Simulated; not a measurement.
# Sn: one change and its effect

System: Sn (Immm, 1 atom in the cell).
Method of the first run: Kohn-Sham DFT of a periodic cell, PBE with D4, built-in PAW, no spin polarisation.

The structure derives from a Materials Project entry. Text and figures count atoms from 1; the logs count them from 0 in places.

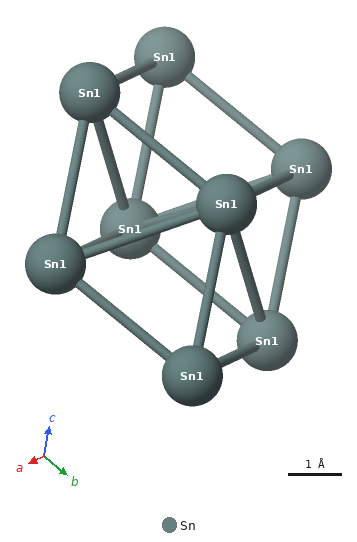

Fig. 1: The structure as given in the input (ball-and-stick view of the cell of the calculation, seen slightly off an axis; atoms are numbered from 1 in the order of the input). Near neighbours in the crystal (not all of them lie inside the picture): Sn has 12 Sn at 3.41 to 3.55 Å.

The input, the first run:
```yaml
crystal:
  lattice:
    - [-1.726539, 1.775547, 2.338342]
    - [1.726539, -1.775547, 2.338342]
    - [1.726539, 1.775547, -2.338342]
  atoms:
    - { symbol: Sn, position: [0.0, 0.0, 0.0] }
hamiltonian:
  xc: pbe
  pseudopotentials: { kind: paw }
  dispersion: d4
kpoints:
  mp_grid: { grid: [11, 11, 11] }
scf:
  occupations: { method: fermi_dirac, width: 0.05 }
output:
  forces: true
  stress: true
  eigenvalues: true
relax:
  f_tol: 0.01
  max_steps: 40
  cell: { stress_tol: 0.05 }
```

Command:
```bash
dft run input.yaml --threads 2 --pin off --max-ram 5632MiB --backend cpu --events-out ev --progress --plain --runs-dir out
```

Hardware: 2 threads of Arm Neoverse V2, 24 GiB of memory available, shared host.

Output, shortened to warnings, some set-up lines, iterations and results (the first run):
```
Basis set: ecut = 420 eV, 547 PW (Γ), exchange–correlation on 48×48×48 points (8 copies of the dense FFT grid, shifted against one another)
Symmetry: 8 space group operations
k-points: 216 of 1331
Initial density: superposition of atomic densities (neutral atoms: chi_scale 0, normalization atom), corrected by the library's trained network
[...]
SCF iter   1: F=—  HF=-6024.555057 eV  |F-HF|=—  |Δ(HF+E_count)|=         —  Δρ=8.15e-4  dr2=2.03e-4  ethr=1.77e-3  ⟨swp⟩=5.8  Hψ=14463  notcnv=0
SCF iter   2: F=—  HF=-6024.554476 eV  |F-HF|=—  |Δ(HF+E_count)|=   5.82e-4  Δρ=5.46e-4  dr2=8.12e-5  ethr=1.45e-6  ⟨swp⟩=2.1  Hψ=5492  notcnv=0
SCF iter   3: F=—  HF=-6024.554499 eV  |F-HF|=—  |Δ(HF+E_count)|=   2.31e-5  Δρ=1.75e-4  dr2=1.18e-5  ethr=5.80e-7  ⟨swp⟩=2.0  Hψ=3825  notcnv=0
SCF iter   4: F=—  HF=-6024.554497 eV  |F-HF|=—  |Δ(HF+E_count)|=   1.66e-6  Δρ=4.29e-5  dr2=8.12e-7  ethr=8.43e-8  ⟨swp⟩=2.1  Hψ=3847  notcnv=0
SCF iter   5: F=-6024.554497 eV  HF=-6024.554497 eV  |F-HF|=5.18e-9  |Δ(HF+E_count)|=   3.13e-7  Δρ=4.19e-6  dr2=2.44e-9  ethr=5.80e-9  ⟨swp⟩=2.0  Hψ=3738  notcnv=0
[... 26 lines ...]
SCF iter   3: F=—  HF=-6024.576736 eV  |F-HF|=—  |Δ(HF+E_count)|=   1.20e-7  Δρ=6.46e-6  dr2=1.59e-9  ethr=2.98e-10  ⟨swp⟩=3.0  Hψ=3932  notcnv=0
SCF iter   4: F=—  HF=-6024.576736 eV  |F-HF|=—  |Δ(HF+E_count)|=   6.89e-9  Δρ=8.64e-7  dr2=7.86e-11  ethr=1.14e-11  ⟨swp⟩=2.0  Hψ=3884  notcnv=0
SCF iter   5: F=-6024.576736 eV  HF=-6024.576736 eV  |F-HF|=1.82e-12  |Δ(HF+E_count)|=  4.73e-11  Δρ=2.52e-8  dr2=1.36e-13  ethr=1.00e-12  ⟨swp⟩=5.4  Hψ=8317  notcnv=0
SCF 6 converged in 5 iterations: F = -6024.576736 eV  dr2 = 1.36e-13
relax step   6: F+E_penalty+E_count = -6024.57673556 eV  Δ(F+E_penalty+E_count) = +3.483e-4 eV  max|allowed force component| = 0.000e0 eV/Å  Δτ_max = 0.0000 Å  P = -0.001 GPa …
basis re-selected at this cell: Δ(F+E_penalty+E_count) = +3.483e-4 eV, ΔP = +0.000 GPa vs the last step (what re-selecting the basis moved, of the pressure what is left beyond the Pulay correction that the steps carried, after the strain that the cell walked since its last selection, with what the …
SCF converged after 5 iterations
Free energy (F): -6024.576736 eV
Harris-Foulkes:  -6024.576736 eV  (|F-HF|=1.82e-12)
Internal energy: -6024.572567 eV  (E = F + TS)
E sigma→0 (E₀):  -6024.574651 eV
Entropy (-TS):   -0.004168 eV (-4.168 meV/atom)
Fermi energy:    11.103269 eV
--- Per-component energies (eV) ---
  E_band       = -77.885726
  E_kinetic    = 186.219942
  E_local      = -813.969766  (includes V_loc(G=0)·N_el)
  E_nonlocal   = -32.729641
  E_hartree    = 515.795646
  E_xc         = -383.154030
  E_vxc        = -96.631807  (∫ρ·V_xc dr)
  E_paw        = -4134.524208  (= ΣΔE_a)
  E_vpaw       = -352.365735  (= ΣTr[D̂ρ^β])
  E_aug_tail   = -0.000000  (compensation charges beyond the density's cutoff)
  E_ewald      = -1361.783474
  E_disp       = -0.427036  (pairwise vdW)
  E_smearing   = -0.004168  (= −TS)
  E_closure    = 0.000000  (closes the sum)
  Σ components = -6024.576736   (vs F -6024.576736, Δ=0.00e0)
--- Forces (eV/Å), atoms counted from 1 ---
  atom   1  Sn     0.00000000    -0.00000000    -0.00000000
  max |Σ_I F_I| component: 4.62e-31 eV/Å
--- Stress (GPa, compression-positive) ---
       -0.008857      -0.000000      -0.000000
       -0.000000      -0.007725       0.000000
       -0.000000       0.000000       0.013547
  P = ⅓ Tr σ = -0.0010 GPa (-0.010 kbar)
--- Relaxed structure (5 steps of the walk, 5 accepted, 1 SCFs on fresh bases) ---
  F+E_penalty+E_count = -6024.57673556 eV   max|allowed force component| = 0.000e0 eV/Å   (the final SCF, on the basis selected at the relaxed cell)
  cell:  # Å, volume = 26.8104 Å³
    - [-1.7023169250172836, 1.7022905520612128, 2.3129670329144574]
    - [1.7023169250172836, -1.7022905520612128, 2.3129670329144574]
    - [1.7023169250172836, 1.7022905520612128, -2.3129670329144574]
  atoms:
    - { symbol: Sn, position: [0.0, 0.0, 0.0] }
```

The input of the second run differs as follows (lines with − go, lines with + come):
```diff
-  dispersion: d4
+  dispersion: d3bj
```

How does the second run compare with the first run?

The total energies belong to different models, so their difference says nothing on which is more stable or more accurate. The volume per atom goes from 26.81 to 26.84 Å³. The number of SCF iterations is the same.

Output, shortened to warnings, some set-up lines, iterations and results (the second run):
```
Basis set: ecut = 420 eV, 547 PW (Γ), exchange–correlation on 48×48×48 points (8 copies of the dense FFT grid, shifted against one another)
Symmetry: 8 space group operations
k-points: 216 of 1331
Initial density: superposition of atomic densities (neutral atoms: chi_scale 0, normalization atom), corrected by the library's trained network
[...]
SCF iter   1: F=—  HF=-6024.519105 eV  |F-HF|=—  |Δ(HF+E_count)|=         —  Δρ=8.15e-4  dr2=2.03e-4  ethr=1.77e-3  ⟨swp⟩=5.8  Hψ=14463  notcnv=0
SCF iter   2: F=—  HF=-6024.518523 eV  |F-HF|=—  |Δ(HF+E_count)|=   5.82e-4  Δρ=5.46e-4  dr2=8.12e-5  ethr=1.45e-6  ⟨swp⟩=2.1  Hψ=5492  notcnv=0
SCF iter   3: F=—  HF=-6024.518546 eV  |F-HF|=—  |Δ(HF+E_count)|=   2.31e-5  Δρ=1.75e-4  dr2=1.18e-5  ethr=5.80e-7  ⟨swp⟩=2.0  Hψ=3825  notcnv=0
SCF iter   4: F=—  HF=-6024.518545 eV  |F-HF|=—  |Δ(HF+E_count)|=   1.66e-6  Δρ=4.29e-5  dr2=8.12e-7  ethr=8.43e-8  ⟨swp⟩=2.1  Hψ=3847  notcnv=0
SCF iter   5: F=-6024.518545 eV  HF=-6024.518545 eV  |F-HF|=5.18e-9  |Δ(HF+E_count)|=   3.13e-7  Δρ=4.19e-6  dr2=2.44e-9  ethr=5.80e-9  ⟨swp⟩=2.0  Hψ=3738  notcnv=0
[... 26 lines ...]
SCF iter   3: F=—  HF=-6024.540082 eV  |F-HF|=—  |Δ(HF+E_count)|=   1.16e-7  Δρ=6.32e-6  dr2=1.53e-9  ethr=2.88e-10  ⟨swp⟩=3.0  Hψ=3938  notcnv=0
SCF iter   4: F=—  HF=-6024.540082 eV  |F-HF|=—  |Δ(HF+E_count)|=   6.60e-9  Δρ=8.46e-7  dr2=7.53e-11  ethr=1.09e-11  ⟨swp⟩=2.0  Hψ=3884  notcnv=0
SCF iter   5: F=-6024.540082 eV  HF=-6024.540082 eV  |F-HF|=1.82e-12  |Δ(HF+E_count)|=  4.55e-11  Δρ=2.51e-8  dr2=1.35e-13  ethr=1.00e-12  ⟨swp⟩=5.4  Hψ=8311  notcnv=0
SCF 6 converged in 5 iterations: F = -6024.540082 eV  dr2 = 1.35e-13
relax step   6: F+E_penalty+E_count = -6024.54008217 eV  Δ(F+E_penalty+E_count) = +3.415e-4 eV  max|allowed force component| = 0.000e0 eV/Å  Δτ_max = 0.0000 Å  P = -0.002 GPa …
basis re-selected at this cell: Δ(F+E_penalty+E_count) = +3.415e-4 eV, ΔP = +0.000 GPa vs the last step (what re-selecting the basis moved, of the pressure what is left beyond the Pulay correction that the steps carried, after the strain that the cell walked since its last selection, with what the …
SCF converged after 5 iterations
Free energy (F): -6024.540082 eV
Harris-Foulkes:  -6024.540082 eV  (|F-HF|=1.82e-12)
Internal energy: -6024.535923 eV  (E = F + TS)
E sigma→0 (E₀):  -6024.538003 eV
Entropy (-TS):   -0.004159 eV (-4.159 meV/atom)
Fermi energy:    11.087118 eV
--- Per-component energies (eV) ---
  E_band       = -78.100782
  E_kinetic    = 186.204326
  E_local      = -814.729638  (includes V_loc(G=0)·N_el)
  E_nonlocal   = -32.731272
  E_hartree    = 516.069507
  E_xc         = -383.146909
  E_vxc        = -96.621841  (∫ρ·V_xc dr)
  E_paw        = -4134.521214  (= ΣΔE_a)
  E_vpaw       = -352.361358  (= ΣTr[D̂ρ^β])
  E_aug_tail   = -0.000000  (compensation charges beyond the density's cutoff)
  E_ewald      = -1361.290775
  E_disp       = -0.389948  (pairwise vdW)
  E_smearing   = -0.004159  (= −TS)
  E_closure    = 0.000000  (closes the sum)
  Σ components = -6024.540082   (vs F -6024.540082, Δ=0.00e0)
--- Forces (eV/Å), atoms counted from 1 ---
  atom   1  Sn     0.00000000    -0.00000000     0.00000000
  max |Σ_I F_I| component: 9.74e-31 eV/Å
--- Stress (GPa, compression-positive) ---
       -0.009341      -0.000000      -0.000000
       -0.000000      -0.008162       0.000000
       -0.000000       0.000000       0.012779
  P = ⅓ Tr σ = -0.0016 GPa (-0.016 kbar)
--- Relaxed structure (5 steps of the walk, 5 accepted, 1 SCFs on fresh bases) ---
  F+E_penalty+E_count = -6024.54008217 eV   max|allowed force component| = 0.000e0 eV/Å   (the final SCF, on the basis selected at the relaxed cell)
  cell:  # Å, volume = 26.8396 Å³
    - [-1.702797710556332, 1.702770151964761, 2.314174967073426]
    - [1.702797710556332, -1.702770151964761, 2.314174967073426]
    - [1.702797710556332, 1.702770151964761, -2.314174967073426]
  atoms:
    - { symbol: Sn, position: [0.0, 0.0, 0.0] }
```

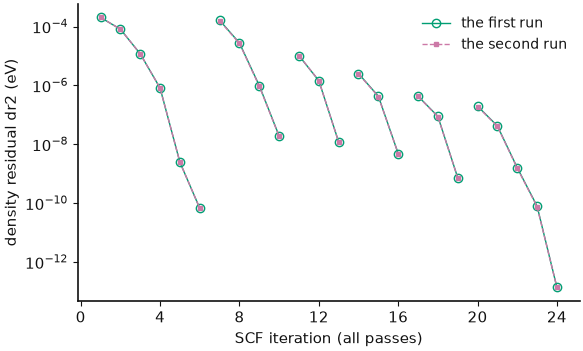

Fig. 2: Convergence of the two runs: density residual dr2 against the SCF iteration. A break in a curve parts two SCF passes. The first run takes 24 iterations in all, and the second run takes 24.

The two runs side by side:

| quantity | the first run | the second run |
| --- | --- | --- |
| outcome | converged | converged |
| free energy per atom (eV) | −6024.5767 | −6024.5401 |
| energy per atom, smearing taken to zero (eV) | −6024.5747 | −6024.5380 |
| gap on the mesh (eV) | 0.00 | 0.00 |
| pressure (GPa) | 0.00 | 0.00 |
| volume per atom (Å³) | 26.81 | 26.84 |
| largest force (eV/Å) | 0.000 | 0.000 |
| SCF iterations | 24 | 24 |
| irreducible k-points | 216 | 216 |
| wall time (shared host) | 12 s | 11 s |
